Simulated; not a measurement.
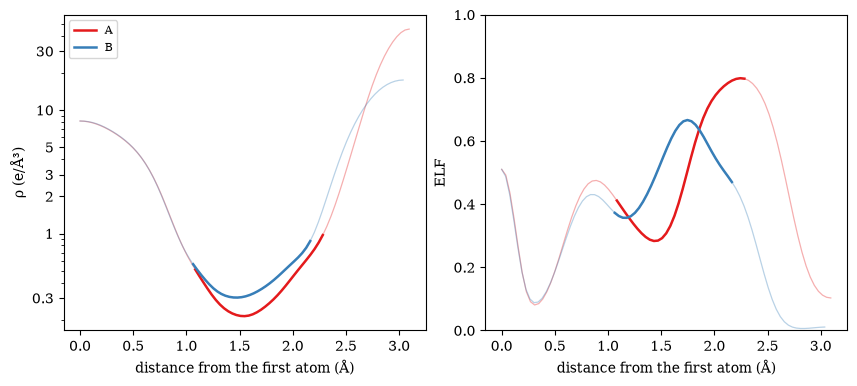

The picture shows: Bi2Te2Se. Valence electron density and electron localisation function along straight lines between neighbouring atoms. Thin, pale parts lie inside the atomic spheres.

Space group C2/m; a cell that goes back to a database of computed crystals (as listed there, or changed since), not necessarily the ambient phase.

Computed with Kohn-Sham DFT of a periodic cell, PBE, built-in PAW.

Core electrons are frozen (PAW), and the valence fields are smoothed inside the atomic spheres.

```
Bi Te Se
1.0
     0.00000    7.48582    0.00000
    -4.27872    0.00000    0.00000
     0.00000   -2.49527   10.58557
Bi Te Se
4 4 2
Cartesian
  -2.1394 6.2382 1.8542
  0.0000 2.4953 1.8542
  -2.1394 -1.2476 8.7314
  0.0000 2.4953 8.7314
  -2.1394 1.2476 3.6119
  0.0000 4.9905 3.6119
  -2.1394 3.7429 6.9737
  0.0000 0.0000 6.9737
  -2.1394 3.7429 0.0000
  0.0000 0.0000 0.0000
```

Q: Which curve belongs to which contact (Bi–Se and Bi–Te)? The first atom named is at distance zero.

A: Curve A: Bi–Se (3.09 Å): the density is about 0.21 e/Å³ at the midpoint; the ELF is about 0.30 at the midpoint. Curve B: Bi–Te (3.04 Å): ρ at the midpoint is about 0.3 e/Å³; the ELF peaks at about 0.65 in the valence shell of Te, 1.3 Å from its nucleus, and drops to about 0.35 between the two atoms.

The PBE single point behind this (5 atoms in its input) needed 16 s of wall time on 2 threads of Intel Xeon at 2.7 GHz, with a peak memory of 0.64 GiB. The command was `dft run input.yaml --threads 2 --pin off --max-ram 5632MiB --backend cpu --events-out ev --progress --plain --runs-dir out`. The host was shared, and the program was a development build.
